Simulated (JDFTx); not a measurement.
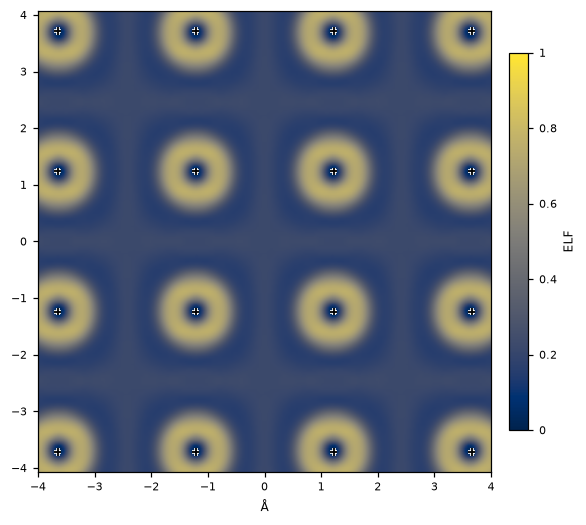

The ELF on a plane through atoms (crosses mark nuclei in the plane).

The calculation used Kohn-Sham DFT of a periodic cell, PBEsol, PseudoDojo-SR-PBEsol-0.4.1-standard (JDFTx).

Candidates:
A. CaSe, a = 5.87 Å, b = 5.87 Å, c = 5.87 Å, α = 90.00°, β = 90.00°, γ = 90.00°. Space group Fm-3m.
B. Cu, a = 2.44 Å, b = 2.48 Å, c = 4.16 Å, α = 90.00°, β = 107.04°, γ = 90.00°. Space group P-1; a structure from a database of computed crystals, not necessarily the ambient phase; changed on purpose from its base cell (atoms moved at random by about 0.05 A); not relaxed (largest force 0.7 eV/Å).
C. NaCl, a = 3.50 Å, b = 3.50 Å, c = 3.50 Å, α = 90.00°, β = 90.00°, γ = 90.00°. Space group Pm-3m; a cell that goes back to a database of computed crystals (as listed there, or changed since), not necessarily the ambient phase.

Which candidate gave the map?

Candidate B: Cu on the (001) plane of the conventional cell, which holds Cu. Cu–Cu (2.44 Å): the ELF is about 0.20 at the midpoint; no localised pair shows between them.

Wall-clock times with 2 atoms in the input: PBEsol equation of state, 80 s; PBEsol single point (2 runs), 69 s to 14 min each. They ran on one thread of Arm Neoverse V1 or Intel Xeon 6975P-C (Granite Rapids). Launch command of the longest: `jdftx -c 1 -i Cu.in -o Cu.out`. Each time covers all that its run computed. The hosts were shared with other jobs.
